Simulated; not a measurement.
System: zincblende AlN, space group F-43m (No. 216), 2 atoms in the primitive cell, in a cell relaxed beforehand; cubic a = 4.377 Å. Here the cell is stretched along z by ±0.5 %, with x and y held, and the atoms are carried along without relaxing. Level of theory: PBEsol, all-electron LAPW, no spin polarisation, no spin-orbit coupling, 8×8×8 k mesh.

Unstrained, the conduction levels that are followed lie 3.19 eV (X) and 4.07 eV (Γ) above the valence top at Γ.

Q: How will the band edges respond?

A: For each 1 % of strain: +26 meV at X [001], −20 meV at X [100]/[010] and −88 meV at Γ. For the X valleys E[001] − E[100] = Ξu (εzz − εxx), and the splitting is +46 meV for 1 %, so Ξu = 4.6 eV. The threefold valence top splits at 42 meV for each 1 % of strain; under tension the single level lies below the pair. With E(single) − E(pair) = 3b (εzz − εxx), b = −1.39 eV.

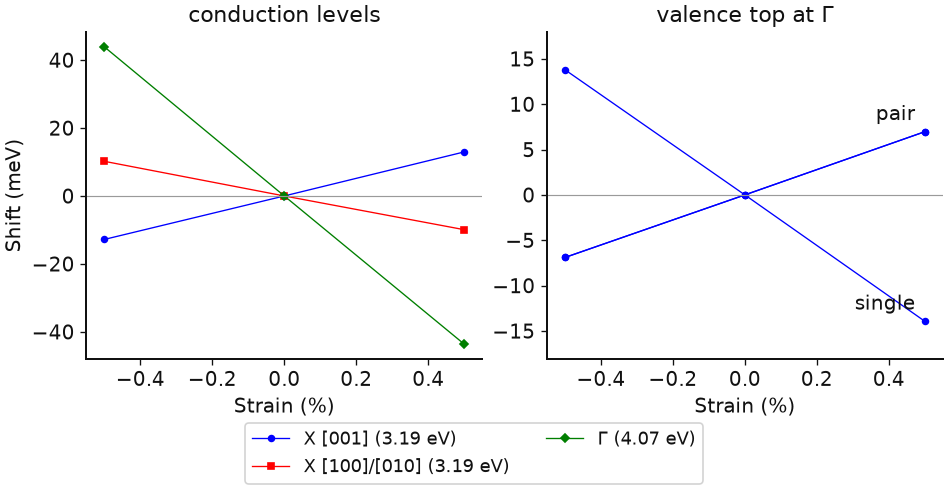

Shifts of the lowest conduction level at the points named, against the centre of the valence top at Γ (unstrained energies in the legend), and the splitting of that top about its centre. Directions are on the cubic axes.

LDA, GGA and most meta-GGA functionals understate gaps. The usual form of AlN is wurtzite. Spin-orbit coupling, left out here, splits this threefold top even without strain.

Time and hardware: 3 timed runs behind this (inputs of 2 atoms) needed 8.6 to 15 s of wall time each, on one thread of Arm Neoverse V1. Launch command: `dft run input.yaml --threads 1 --pin off --max-ram 3072MiB --backend cpu --events-out ev --progress --plain --runs-dir out`. The hosts were shared, and the program was a development build.
